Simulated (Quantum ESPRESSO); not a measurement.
Run report: NbRu, geometry relaxation

The run: geometry relaxation of NbRu (2 atoms in the cell). Method and program: Kohn-Sham DFT of a periodic cell, PBEsol, GBRV 1.5 PBEsol, no spin polarisation (Quantum ESPRESSO 7.5).

The structure derives from an entry of the Crystallography Open Database.

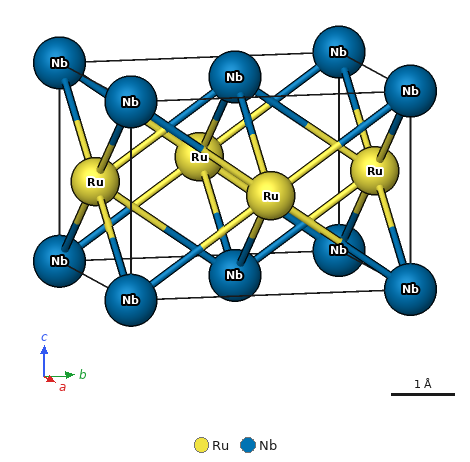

The starting structure (ball-and-stick view of the cell 2 times as large as that of the calculation, set on its symmetry axes, seen slightly off an axis). An atom can appear more than once, as a periodic image. Near neighbours in the periodic cell (some may lie outside the picture): Ru has 8 Nb at 2.72 to 2.79 Å; Nb has 8 Ru at 2.72 to 2.79 Å.

## The input
```
&CONTROL
  calculation = 'relax'
  prefix = 'pwscf'
  outdir = './tmp'
  pseudo_dir = './pseudo'
  tprnfor = .true.
  tstress = .true.
  disk_io = 'low'
  nstep = 40
  forc_conv_thr = 0.0004
  etot_conv_thr = 1d-05
/
&SYSTEM
  ibrav = 0
  A = 3.18463674
  nat = 2
  ntyp = 2
  ecutwfc = 45
  ecutrho = 360
  nbnd = 22
  occupations = 'smearing'
  smearing = 'fd'
  degauss = 0.00367493
/
&ELECTRONS
  conv_thr = 4d-10
  electron_maxstep = 120
  mixing_beta = 0.5
/
&IONS
  ion_dynamics = 'bfgs'
/
ATOMIC_SPECIES
Ru   101.0700 ru_pbesol_v1.2.uspp.F.UPF
Nb    92.9064 nb_pbesol_v1.uspp.F.UPF
CELL_PARAMETERS alat
   0.9998000588   -0.0199960012    0.0000000000
  -0.0199960012    0.9998000588    0.0000000000
   0.0000000000    0.0000000000    0.9998000588
ATOMIC_POSITIONS alat
Ru     0.4899020288    0.4899020288    0.4999000294
Nb     0.0000000000    0.0000000000    0.0000000000
K_POINTS automatic
8 8 8 0 0 0
```

Machine: 2 threads of Arm Neoverse V1, 24 GiB of memory available, shared host.

Command:
```bash
OMP_NUM_THREADS=1 mpirun -n 2 pw.x -nk 2 -in pw.in > pw.out
```

## The program's output
```
This program is part of the open-source Quantum ESPRESSO suite
     for quantum simulation of materials; please cite
         "P. Giannozzi et al., J. Phys.:Condens. Matter 21 395502 (2009);
         "P. Giannozzi et al., J. Phys.:Condens. Matter 29 465901 (2017);
         "P. Giannozzi et al., J. Chem. Phys. 152 154105 (2020);
          URL
     in publications or presentations arising from this work. More details at

     Message from routine setup:
     using ibrav=0 with symmetry is DISCOURAGED, use correct ibrav instead

     K-points division:     npool     =       2
     Subspace diagonalization in iterative solution of the eigenvalue problem:
     a serial algorithm will be used

     G-vector sticks info
     --------------------
     sticks:   dense  smooth     PW     G-vecs:    dense   smooth      PW
     Sum        1043     519    169                25107     8867    1647

     Using Slab Decomposition

     bravais-lattice index     =            0
     lattice parameter (alat)  =       6.0181  a.u.
     unit-cell volume          =     217.7419 (a.u.)^3
     number of atoms/cell      =            2
     number of atomic types    =            2
     number of electrons       =        29.00
     number of Kohn-Sham states=           22
     kinetic-energy cutoff     =      45.0000  Ry
     charge density cutoff     =     360.0000  Ry
     scf convergence threshold =      4.0E-10
     mixing beta               =       0.5000
     number of iterations used =            8  plain     mixing
     energy convergence thresh.=      1.0E-05
     force convergence thresh. =      4.0E-04
     Exchange-correlation= SLA  PW   PSX  PSC
                           (   1   4  10   8   0   0   0)
     nstep                     =           40

     celldm(1)=   6.018091  celldm(2)=   0.000000  celldm(3)=   0.000000
     celldm(4)=   0.000000  celldm(5)=   0.000000  celldm(6)=   0.000000

     crystal axes: (cart. coord. in units of alat)
               a(1) = (   0.999800  -0.019996   0.000000 )
               a(2) = (  -0.019996   0.999800   0.000000 )
               a(3) = (   0.000000   0.000000   0.999800 )

     reciprocal axes: (cart. coord. in units 2 pi/alat)
               b(1) = (  1.000600  0.020012 -0.000000 )
               b(2) = (  0.020012  1.000600 -0.000000 )
               b(3) = ( -0.000000 -0.000000  1.000200 )

     PseudoPot. # 1 for Ru read from file:
     ru_pbesol_v1.2.uspp.F.UPF
     Pseudo is Ultrasoft + core correction, Zval = 16.0
     Generated by new atomic code, or converted to UPF format
     Using radial grid of  967 points,  6 beta functions with:
                l(1) =   0
                l(2) =   0
                l(3) =   1
                l(4) =   1
                l(5) =   2
                l(6) =   2
     Q(r) pseudized with  8 coefficients,  rinner =    1.300   1.300   1.300
                                                       1.300   1.300

     PseudoPot. # 2 for Nb read from file:
     nb_pbesol_v1.uspp.F.UPF
     Pseudo is Ultrasoft + core correction, Zval = 13.0
     Generated by new atomic code, or converted to UPF format
     Using radial grid of  887 points,  6 beta functions with:
                l(1) =   0
                l(2) =   0
                l(3) =   1
                l(4) =   1
                l(5) =   2
                l(6) =   2
     Q(r) pseudized with  6 coefficients,  rinner =    1.000   1.000   1.000
                                                       1.000   1.000

     atomic species   valence    mass     pseudopotential
     Ru               16.00   101.07000     Ru( 1.00)
     Nb               13.00    92.90640     Nb( 1.00)

      8 Sym. Ops., with inversion, found

   Cartesian axes

     site n.     atom                  positions (alat units)
         1        Ru     tau(   1) = (   0.4899020   0.4899020   0.4999000  )
         2        Nb     tau(   2) = (   0.0000000   0.0000000   0.0000000  )

     number of k points=   105  Fermi-Dirac smearing, width (Ry)=  0.0037

     Number of k-points >= 100: set verbosity='high' to print them.

     Dense  grid:    25107 G-vectors     FFT dimensions: (  40,  40,  40)

     Smooth grid:     8867 G-vectors     FFT dimensions: (  25,  25,  25)

     Check: negative core charge=   -0.000001

     Initial potential from superposition of free atoms

     starting charge      27.9975, renormalised to      29.0000

     negative rho (up, down):  6.871E-02 0.000E+00
     Starting wfcs are   26 randomized atomic wfcs

     Self-consistent Calculation

     iteration #  1     ecut=    45.00 Ry     beta= 0.50
     Davidson diagonalization with overlap
     ethr =  1.00E-02,  avg # of iterations =  3.1

     negative rho (up, down):  6.844E-02 0.000E+00

     total energy              =    -312.04986834 Ry
     estimated scf accuracy    <       0.83810558 Ry

     iteration #  2     ecut=    45.00 Ry     beta= 0.50
     Davidson diagonalization with overlap
     ethr =  2.89E-03,  avg # of iterations =  2.0

     negative rho (up, down):  6.849E-02 0.000E+00

     total energy              =    -312.15182044 Ry
     estimated scf accuracy    <       0.07276482 Ry

     iteration #  3     ecut=    45.00 Ry     beta= 0.50
     Davidson diagonalization with overlap
     ethr =  2.51E-04,  avg # of iterations =  2.8

     negative rho (up, down):  6.907E-02 0.000E+00

     total energy              =    -312.12076982 Ry
     estimated scf accuracy    <       0.87328037 Ry

     iteration #  4     ecut=    45.00 Ry     beta= 0.50
     Davidson diagonalization with overlap
     ethr =  2.51E-04,  avg # of iterations =  2.0

     negative rho (up, down):  6.949E-02 0.000E+00

     total energy              =    -312.19151438 Ry
     estimated scf accuracy    <       0.00106317 Ry

     iteration #  5     ecut=    45.00 Ry     beta= 0.50
     Davidson diagonalization with overlap
     ethr =  3.67E-06,  avg # of iterations =  3.9

     negative rho (up, down):  6.940E-02 0.000E+00

     total energy              =    -312.19162650 Ry
     estimated scf accuracy    <       0.00045234 Ry

     iteration #  6     ecut=    45.00 Ry     beta= 0.50
     Davidson diagonalization with overlap
     ethr =  1.56E-06,  avg # of iterations =  1.0

     negative rho (up, down):  6.928E-02 0.000E+00

     total energy              =    -312.19166971 Ry
     estimated scf accuracy    <       0.00000316 Ry

     iteration #  7     ecut=    45.00 Ry     beta= 0.50
     Davidson diagonalization with overlap
     ethr =  1.09E-08,  avg # of iterations =  4.0

     negative rho (up, down):  6.924E-02 0.000E+00

     total energy              =    -312.19167103 Ry
     estimated scf accuracy    <       0.00000104 Ry

     iteration #  8     ecut=    45.00 Ry     beta= 0.50
     Davidson diagonalization with overlap
     ethr =  3.59E-09,  avg # of iterations =  2.1

     negative rho (up, down):  6.921E-02 0.000E+00

     total energy              =    -312.19167125 Ry
     estimated scf accuracy    <       0.00000004 Ry

     iteration #  9     ecut=    45.00 Ry     beta= 0.50
     Davidson diagonalization with overlap
     ethr =  1.30E-10,  avg # of iterations =  2.0

     negative rho (up, down):  6.920E-02 0.000E+00

     total energy              =    -312.19167125 Ry
     estimated scf accuracy    <          4.6E-10 Ry

     iteration # 10     ecut=    45.00 Ry     beta= 0.50
     Davidson diagonalization with overlap
     ethr =  1.58E-12,  avg # of iterations =  4.1

     negative rho (up, down):  6.920E-02 0.000E+00

     End of self-consistent calculation

     Number of k-points >= 100: set verbosity='high' to print the bands.

     the Fermi energy is    20.5741 ev

!    total energy              =    -312.19167125 Ry
     estimated scf accuracy    <          1.5E-10 Ry
     smearing contrib. (-TS)   =      -0.00236826 Ry
     internal energy E=F+TS    =    -312.18930299 Ry

     The total energy is F=E-TS. E is the sum of the following terms:
     one-electron contribution =     -59.59781430 Ry
     hartree contribution      =      47.27646251 Ry
     xc contribution           =     -44.01853924 Ry
     ewald contribution        =    -255.84941196 Ry

     convergence has been achieved in  10 iterations

     negative rho (up, down):  6.920E-02 0.000E+00

     Forces acting on atoms (cartesian axes, Ry/au):

     atom    1 type  1   force =     0.00000000    0.00000000    0.00000000
     atom    2 type  2   force =     0.00000000    0.00000000    0.00000000

     Total force =     0.000000     Total SCF correction =     0.000000

     Computing stress (Cartesian axis) and pressure

     negative rho (up, down):  6.920E-02 0.000E+00
          total   stress  (Ry/bohr**3)                   (kbar)     P=      -98.19
  -0.00066226   0.00015552   0.00000000          -97.42       22.88        0.00
   0.00015552  -0.00066226   0.00000000           22.88      -97.42        0.00
   0.00000000   0.00000000  -0.00067798            0.00        0.00      -99.73

     BFGS Geometry Optimization
     Energy error            =      0.0E+00 Ry
     Gradient error          =      0.0E+00 Ry/Bohr

     bfgs converged in   1 scf cycles and   0 bfgs steps
     (criteria: energy <  1.0E-05 Ry, force <  4.0E-04 Ry/Bohr)

     End of BFGS Geometry Optimization

     Final energy             =    -312.1916712532 Ry
Begin final coordinates

ATOMIC_POSITIONS (alat)
Ru               0.4899020288        0.4899020288        0.4999000294
Nb               0.0000000000        0.0000000000        0.0000000000
End final coordinates

=------------------------------------------------------------------------------=
   JOB DONE.
=------------------------------------------------------------------------------=
```

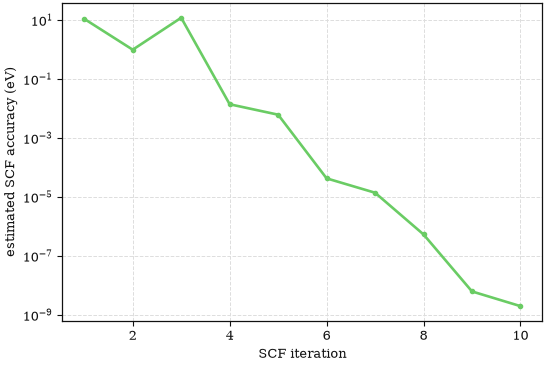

Convergence of the self-consistent field: estimated SCF accuracy against the iteration. The field takes 10 iterations in all.

## Summary

- outcome: converged
- space group (tolerance 0.01 Å): Cmmm (65)
- electrons treated: 29
- free energy: −4247.5841 eV
- Fermi energy: 20.574 eV
- gap on the k-point mesh: none (metallic)
- pressure: −9.82 GPa
- final volume: 32.27 Å³
- largest force (length of the vector): under 0.001 eV/Å
- wall time: 19 s (CPU time 39 s)
- peak memory: 0.22 GiB

## Remarks

Notes on the run: negative rho. The cell is under a tension of 9.8 GPa at this level, so it is not at its volume of zero pressure.
